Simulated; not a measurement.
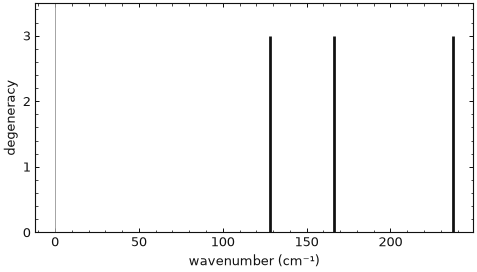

The figure shows the zone-centre optical phonon frequencies (the three acoustic modes are left out) for ScPt₃, space group Pm-3m (No. 221).

Structure:
```xyz
4
Lattice="3.9241 0.0000 0.0000 0.0000 3.9241 0.0000 0.0000 0.0000 3.9241" Properties=species:S:1:pos:R:3 pbc="T T T"
Sc    0.0000    0.0000    0.0000
Pt    0.0000    1.9620    1.9620
Pt    1.9620    0.0000    1.9620
Pt    1.9620    1.9620    0.0000
```

Computed with an electronic-structure code: harmonic phonon frequencies at the zone centre with atoms at rest in the given cell, without the long-range term of polar modes, the three translations left out, imaginary frequencies are negative; plane waves with PAW datasets, Γ-centred k mesh. Level: LDA, no spin polarisation.

| setting | value |
| --- | --- |
| wave cutoff | 420 eV |
| k mesh | 10×10×10 |
| occupations | Fermi–Dirac |
| smearing width | 0.15 eV |
| pressure | 0 GPa |
| phonon method | linear response |

This calculation gives: highest mode 237.5 cm⁻¹ and lowest optical mode 128.3 cm⁻¹.

Now the cell is compressed by 5.3 % in volume, to 14.31 Å³/atom, with shape and atoms relaxed (pressure 15 GPa against 0). The second calculation uses k mesh 12×12×12. Predict the effect.

The highest mode rises from 237.5 to 269.6 cm⁻¹ (+14 %) and the lowest optical mode rises from 128.3 to 145.0 cm⁻¹ (+13 %). The shift of the highest mode amounts to a Grüneisen parameter of 2.35.

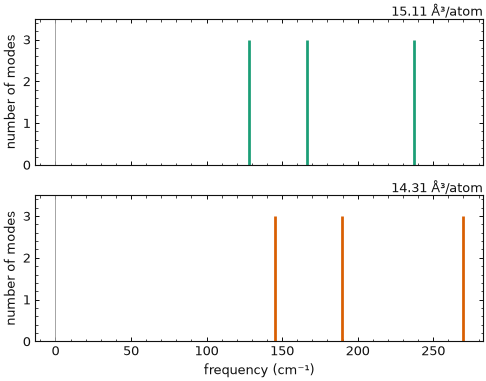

The two results together.

For both, limits of the calculation: metal sensitive to the k mesh.

Time and hardware: of two timed runs behind this (LDA phonon), the shorter needed 4 min of wall time and the longer 5.2 min, on one thread of Arm Neoverse V1. Launch command: `dft run input.yaml --threads 1 --pin off --max-ram 3072MiB --backend cpu --events-out ev --progress --plain --runs-dir out`. The hosts were shared, so the times are rough. The program was a development build.
